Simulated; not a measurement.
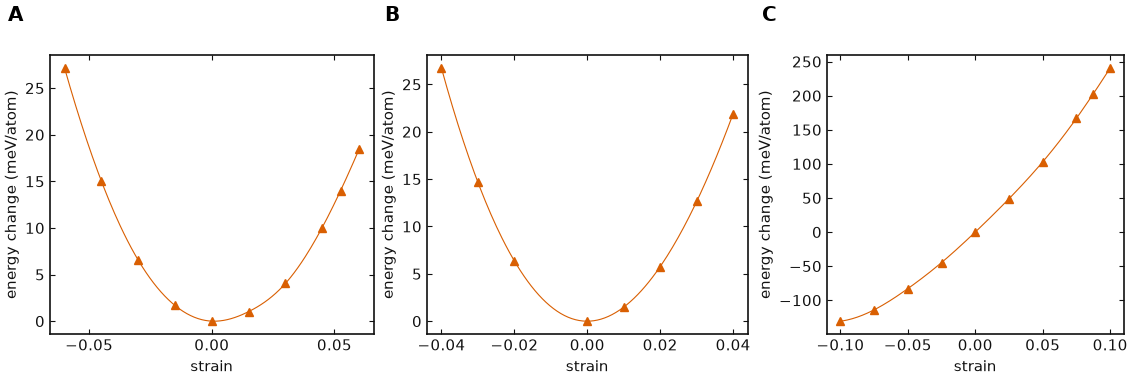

Each panel shows the energy change against strain for one of these solids: Si, P6/mmm (No. 191), 14.6 Å³/atom, strain pattern [1, -1, 0, 0, 0, 0]; SnO₂, R-3m (No. 166), 12.1 Å³/atom, strain pattern [0, 1, 0, 0, 0, 0]; W, Fm-3m (No. 225), 16.7 Å³/atom, strain pattern [0, 1, 0, 0, 0, 0].

Method: homogeneous strain of a crystal along one Voigt pattern with engineering shear, fractional coordinates fixed, by plane-wave density functional theory with PAW datasets, free energies less that of the undisturbed cell, pressure positive in compression; scalar-relativistic. Level: LDA, no spin polarisation.

Q: Which panel belongs to which solid?

A: A is Si (energy change from 0.00 meV/atom to 27.15 meV/atom); B is SnO₂ (energy change from 0.00 meV/atom to 26.72 meV/atom); C is W (energy change from −131 meV/atom to 241 meV/atom).

For W, limits of the calculation: cutoff under the advised one; reference crystal is not relaxed.

Time and hardware: 28 of the runs behind this (LDA single point) needed 2 to 22 s of wall time each (median 13 s), on one thread of Arm Neoverse V1 or Arm Neoverse V2. The hosts were shared, so the times are rough. The program was a development build.
